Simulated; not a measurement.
**A point defect in SiO2: densities and their changes**

Supercell: a = 9.50 Å, b = 9.50 Å, c = 10.06 Å, α = 118.17°, β = 118.17°, γ = 90.00°.

These are results of DFT PBE, scalar-relativistic, plane waves, PAW, not measurements.

Core electrons are frozen (PAW), so the maps are meaningful between the atoms, not at the nuclei.

## 1. The defect

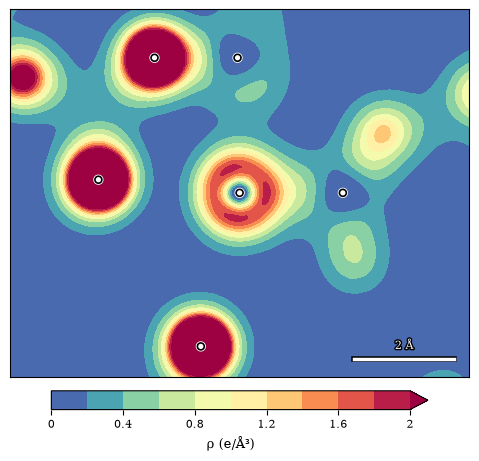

A point defect in SiO2, in a 48-site supercell (relaxed): valence pseudo-density, on a plane through the defect site (centre) and two of its neighbours; periodic copies of the defect may show near the edges. Circles mark nuclei.

Host space group I-42d; k mesh 2×2×2, Gaussian smearing of 0.05 eV; spin-polarised. The whole host distorts in the relaxation (its database cell isn't a minimum at this level), so more than the defect changes. Periodic copies of the defect are only 9.5 Å apart, so its states may overlap. The defect started at one place with small seeded moments; other sites and spin states weren't tried.

Q: Which defect is it: interstitial Li, Cl on an oxygen site or an oxygen vacancy?

A: Cl on an oxygen site: the site holds an atom whose density differs from that of its host twins. Counted by group (filled d shells left out), the cell holds 1 valence electron more than the perfect one.

## 2. Spin

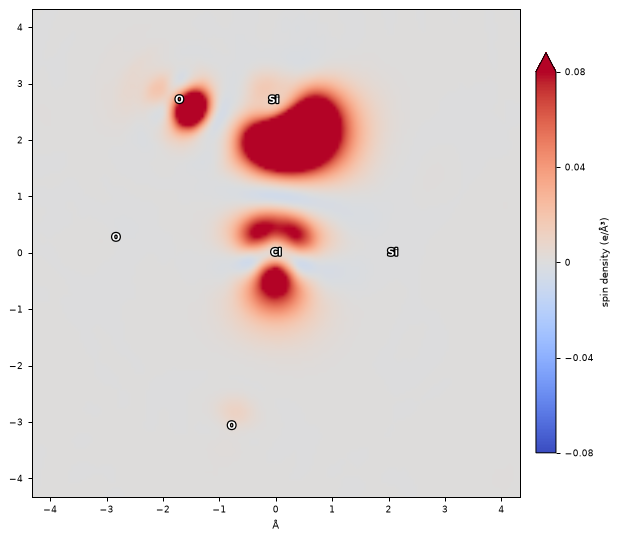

Cl on an oxygen site in SiO2 (48-site supercell, relaxed). Spin density (up less down): a map on a plane through the defect site (centre) and two of its neighbours; periodic copies of the defect may show near the edges.

Q: How large is the moment, and where does it sit?

A: The supercell carries 1.0 μB.
- The unpaired spin is localised: about 90 % of it stands above the even share that like atoms far from the site hold, and about 60 % lies on the five atoms within 2.9 Å of the site, out of 48. The largest shares are on one Si atom 2.7 Å from the site (40 %), the Cl atom at the site (20 %), one O atom 4.1 Å from the site (15 %) and one O atom 3.4 Å from the site (10 %).
- Shares are sums over atomic cells sized by the Bader volumes.

## 3. States near the Fermi level

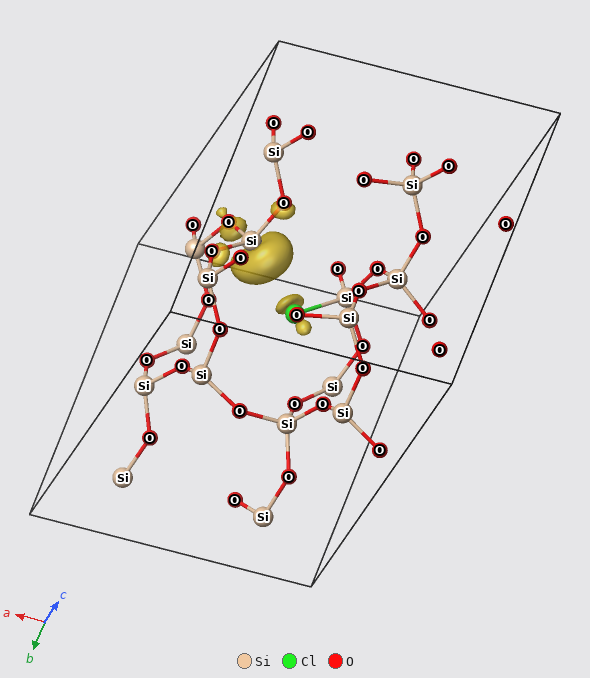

Cl on an oxygen site in SiO2 (48-site supercell, relaxed). Density of the Kohn–Sham states between +0.61 and +0.93 eV from the Fermi level (set midway between the highest filled and lowest empty level), scaled to one electron: yellow surface at 0.06 1/Å³, in the supercell (defect at the centre) seen at an oblique angle.

Q: Is this a localised defect state, and where does it sit?

A: The state is localised: about 80 % of it stands above the even share that like atoms far from the site hold, and about 50 % lies on the five atoms within 2.9 Å of the site, out of 48. The largest shares are on one Si atom 2.7 Å from the site (30 %), the Cl atom at the site (20 %), one O atom 4.1 Å from the site (15 %) and one O atom 3.4 Å from the site (10 %).
- Shares are sums over atomic cells sized by the Bader volumes.
- Projected on a minimal set of atomic orbitals, a measure other than the cells, its character is Si 3s (40 %), Si 3p (30 %) and O 2p (15 %).
- The window holds 1 spin-orbital, empty, all of one spin.
- The perfect supercell's gap on this k mesh is 6.0 eV (semilocal functionals narrow gaps, and a coarse mesh can miss the band edges).

## 4. Another window

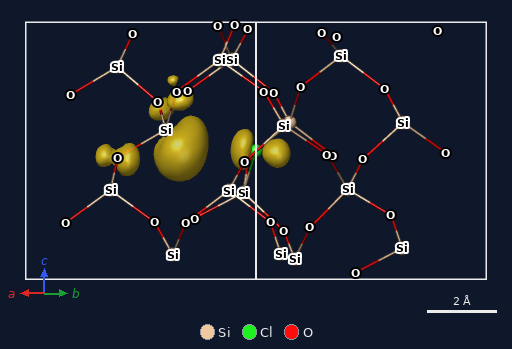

Cl on an oxygen site in SiO2 (48-site supercell, relaxed). Density of the Kohn–Sham states between −0.76 and −0.61 eV from the Fermi level (set midway between the highest filled and lowest empty level), scaled to one electron: yellow surface at 0.05 1/Å³, in the supercell (defect at the centre) seen along [110].

Q: Is this a localised defect state, and where does it sit?

A: The state is localised: about 90 % of it stands above the even share that like atoms far from the site hold, and about 60 % lies on the five atoms within 2.9 Å of the site, out of 48. The largest shares are on one Si atom 2.7 Å from the site (35 %), the Cl atom at the site (25 %), one O atom 4.1 Å from the site (15 %) and one O atom 3.4 Å from the site (10 %).
- Shares are sums over atomic cells sized by the Bader volumes.
- Projected on a minimal set of atomic orbitals, a measure other than the cells, its character is Si 3s (35 %), Si 3p (30 %) and O 2p (20 %).
- The window holds 1 spin-orbital, filled, all of one spin.
- The perfect supercell's gap on this k mesh is 6.0 eV (semilocal functionals narrow gaps, and a coarse mesh can miss the band edges).

## 5. Changing the charge

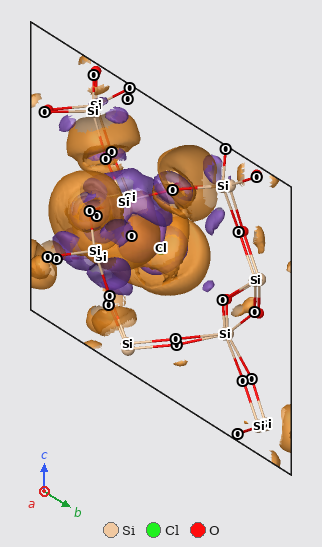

Cl on an oxygen site in SiO2 (48-site supercell, charge +1 at the neutral defect's positions). Change of density from the neutral defect, for each electron removed, positive where density is lost: orange surfaces at +0.006 and purple ones at −0.006 1/Å³, in the supercell (defect at the centre) seen along the a axis (the regions close to the nuclei are left out). Cores are masked to 0.8 Å (Si), 0.7 Å (Cl) and 0.6 Å (O).

Host space group I-42d; k mesh 2×2×2, Gaussian smearing of 0.05 eV; spin-polarised; the charge is compensated by a uniform background, with no correction for the cell's size. The whole host distorts in the relaxation (its database cell isn't a minimum at this level), so more than the defect changes. The Cl atom has relaxed 1.2 Å away from where it was put; distances are from its end position. Periodic copies of the defect are only 9.5 Å apart, so its states may overlap. The defect started at one place with small seeded moments; other sites and spin states weren't tried.

Q: Where does the charge come from or go?

A: The map is the change of the whole density, so it holds the host's screening as well as the carrier: about 60 % of it stands above the even share that like atoms far from the site hold, and about 40 % lies on the five atoms within 2.9 Å of the site, out of 48. The largest shares are on the Cl atom at the site (20 %), one Si atom 2.7 Å from the site (15 %), one O atom 4.1 Å from the site (15 %) and one O atom 3.4 Å from the site (10 %).
- Shares are sums over atomic cells sized by the Bader volumes.
- The moment goes from 1.0 to 0.0 μB.
- The moment changes by about one μB, so the electron removed is of one spin; this alone doesn't say whether it belongs to the defect or to a host band.

Run times: 2.9 min (neutral defect), 6.2 s (perfect supercell), 43 s (state densities) and 3 min (charged defect), on 4 threads of Arm Neoverse V2, on a shared host.
